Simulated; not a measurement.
Start from this file.

```yaml
crystal:
  lattice:
    - [4.05003, 0.00000, 0.00000]
    - [-2.02502, 3.50743, 0.00000]
    - [0.00000, 0.00000, 9.38734]
  atoms:
    - { symbol: Ga, position: [0.33333, 0.66667, 0.66879] }
    - { symbol: P, position: [0.33333, 0.66667, 0.41455] }
    - { symbol: Ga, position: [0.00000, 0.00000, 0.00212] }
    - { symbol: P, position: [0.00000, 0.00000, 0.74788] }
    - { symbol: Ga, position: [0.66667, 0.33333, 0.33545] }
    - { symbol: P, position: [0.66667, 0.33333, 0.08121] }
```

Before looking at a picture, describe the arrangement of atoms.

The stoichiometry is GaP. It is rhombohedral (trigonal R), space group R3m (No. 160). Content of the cell: 3 Ga, 3 P (Z = 3). Around each Ga lie four P in a tetrahedral arrangement at 2.39 to 2.45 Å. P sits among four Ga in a tetrahedral arrangement at 2.39 to 2.45 Å. The bonds build a three-dimensional framework.

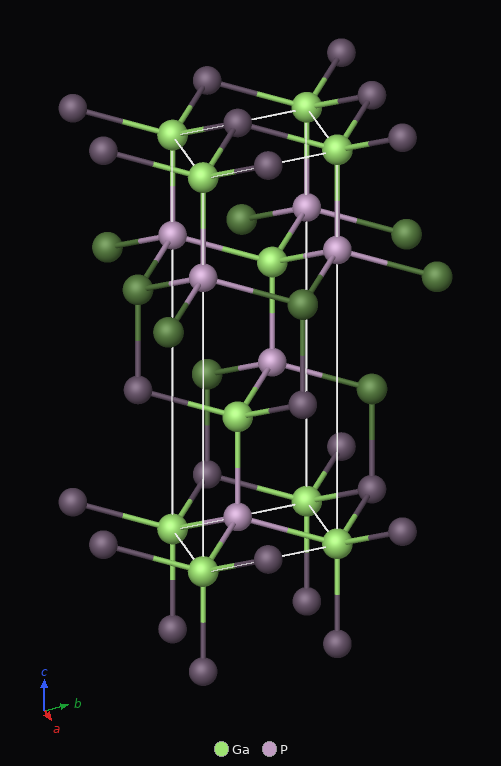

Structure drawing (ball-and-stick), viewed slightly off an axis. The wireframe shows the conventional unit cell. Bonded atoms from the next cells complete the picture, in fainter colours. Colours: gallium green, phosphorus pink.

The initial geometry was a structure based on an entry of the Crystallography Open Database. The cell was then strained or its atoms displaced on purpose. A calculation with the program used it as input.

At this level of theory the cell isn't at rest (stretched, at -4 GPa), so its distances can differ from those at equilibrium, the more so the softer the solid.

The PBE single point behind this (2 atoms in its input) took 4.1 s on one thread of Intel Xeon 6975P-C (Granite Rapids), with a peak memory of 0.39 GiB. Launch command: `dft run input.yaml --threads 1 --pin off --max-ram 2560MiB --backend cpu --events-out ev --progress --plain --runs-dir out`. The host was shared, so the time is rough. The program was a development build.
